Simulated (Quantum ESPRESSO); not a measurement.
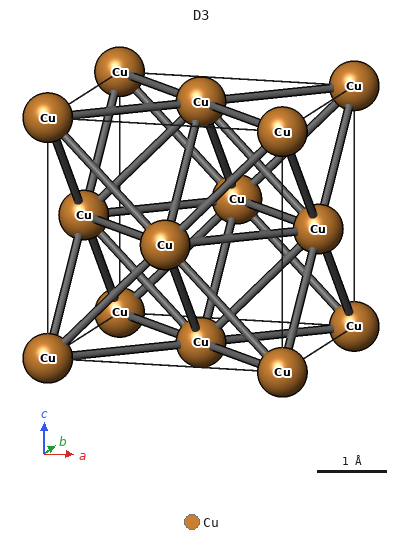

A crystal of Cu (set up in Fm-3m), relaxed (cell and atoms) with several dispersion corrections. The picture shows the result with D3. The picture is a ball-and-stick view of the conventional cell (4 times the calculation's cell), seen slightly off an axis. Lengths and directions refer to the drawn axes.

Computed with Quantum ESPRESSO 7.5: PBE, unnamed-code NC SR PBE. (plane-wave cutoff 1252 eV; k-point mesh 13 × 13 × 13; occupations fermi-dirac; smearing width 0.05 eV; no spin polarisation)

```json
{"dispersion correction": "D3", "volume (Å³/atom)": "11.456", "a (Å)": "3.578"}
{"dispersion correction": "D2", "volume (Å³/atom)": "11.333", "a (Å)": "3.566"}
{"dispersion correction": "none", "volume (Å³/atom)": "11.938", "a (Å)": "3.628"}
{"dispersion correction": "D3(BJ)", "volume (Å³/atom)": "?", "a (Å)": "?"}
{"dispersion correction": "D3M(BJ)", "volume (Å³/atom)": "10.725", "a (Å)": "3.501"}
```

Estimate the missing row from the others, and compare with the calculation.

Answer. With D3(BJ) the volume falls between D2 (11.333) and D3 (11.456). The calculation gives 11.452 Å³/atom (a = 3.578 Å). In order of volume: D3M(BJ) < D2 < D3(BJ) ≈ D3 < none; the spread is 11.3 %.

Whether another phase lies lower wasn't checked.

Timing: 5 timed runs behind this took 84 s to 1.8 min of wall time each (median 1.7 min), on one thread of Arm Neoverse V1. Of these: PBE cell relaxation, 84 s; PBE+D2 cell relaxation, 1.7 min; PBE+D3(BJ) cell relaxation, 1.7 min; PBE+D3 cell relaxation, 1.7 min. Launch command: `OMP_NUM_THREADS=1 pw.x -in pw.in > pw.out`. This isn't a like-for-like benchmark. The hosts were shared, so the times are rough.
